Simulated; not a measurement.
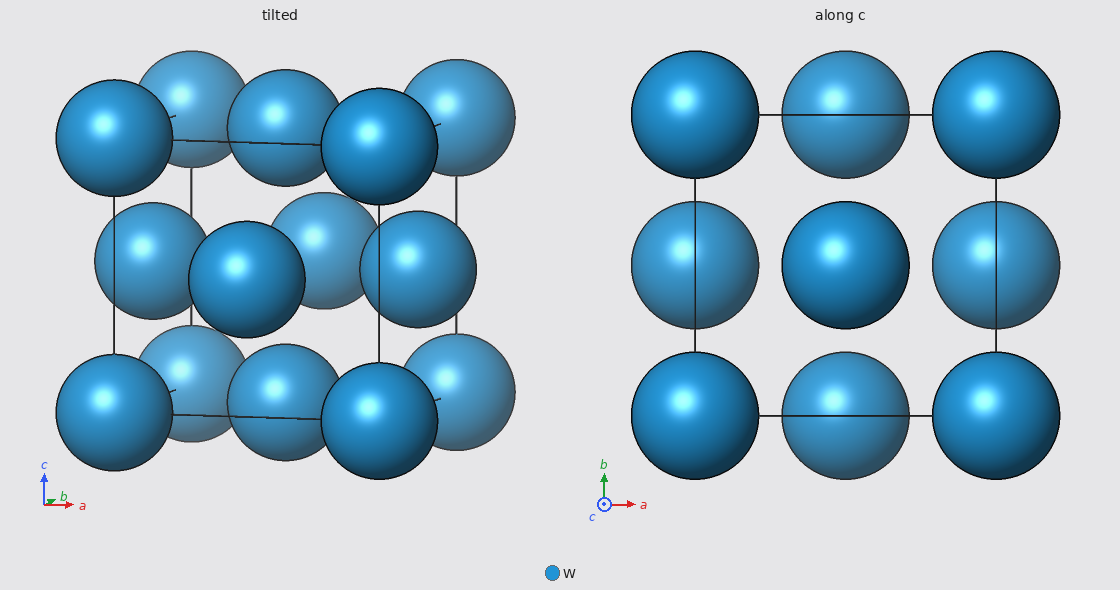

View slightly off an axis and along the c axis, drawn as a spheres-only model. Lines trace the edges of the conventional unit cell.

W, space group Fm-3m (No. 225), a = 3.92 Å, b = 3.92 Å, c = 3.92 Å, α = 90.00°, β = 90.00°, γ = 90.00°.

Run with DFT PBEsol, scalar-relativistic, plane waves, PAW and these settings: plane-wave cutoff 420 eV, k-points about 0.15 Å⁻¹ apart, Gaussian smearing of 0.1 eV, no spin polarisation.

**Predict the gap.**

No gap: in this calculation bands cross the Fermi level.

**How far is the cell from zero pressure?**

The computed pressure is 21.2 GPa (compressed: it would expand).

The structure comes from a structure based on an entry of the Crystallography Open Database. The cell was then strained or its atoms displaced on purpose. It was run through an electronic-structure code as a DFT input.

At this level of theory the cell isn't at rest (compressed, at 21 GPa), so its distances can differ from those at equilibrium, the more so the softer the solid.

Time and hardware: a run of the PBEsol single point behind this took 1.7 s on one thread of Intel Xeon Platinum 8488C (Sapphire Rapids), with a peak memory of 0.35 GiB. The host was shared, so the time is rough. The program was a development build.
